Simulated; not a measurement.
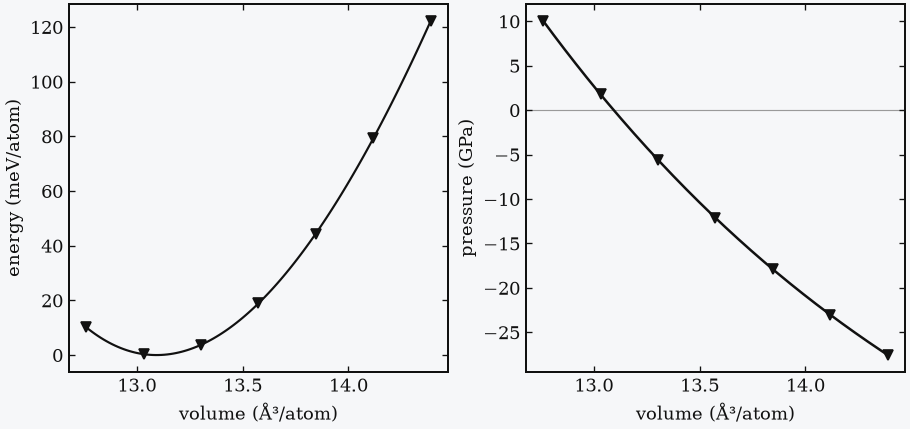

The picture above shows the energy and pressure against volume for Ru, space group P6_3/mmc (No. 194).

Cell as given: a = 2.706 Å, b = 2.706 Å, c = 4.282 Å, α = 90.00°, β = 90.00°, γ = 120.00°; 2 atoms.

Computed with an electronic-structure code: all-electron LAPW DFT, no spin polarisation; energies at scaled volumes of the given cell, shape and fractions fixed, counted from the fit's minimum, third-order Birch-Murnaghan fit. Level: LDA.

| setting | value |
| --- | --- |
| k mesh | 11×11×6 |
| occupations | Fermi–Dirac |
| smearing width | 0.05 eV |
| potentials | all electron LAPW, scalar relativistic |
| program settings | basis error eV/atom 0.001 |

Tabulate the plotted points.

```tsv
volume (Å³/atom)	energy (meV/atom)	pressure (GPa)
12.76	10	10.05
13.03	0	1.76
13.30	4	-5.60
13.57	19	-12.13
13.85	44	-17.92
14.12	79	-23.04
14.39	122	-27.57
```

Limits of the calculation: the atomic fractions, and in a volume scan the shape, are frozen while scaling, which makes layered, chain and framework solids too stiff.

Cost: a run of the LDA equation of state behind this (2 atoms in its input) took 1.9 min of wall time on one thread of AMD EPYC 7R13 (Zen 3). The host was shared with other jobs. The program was a development build.
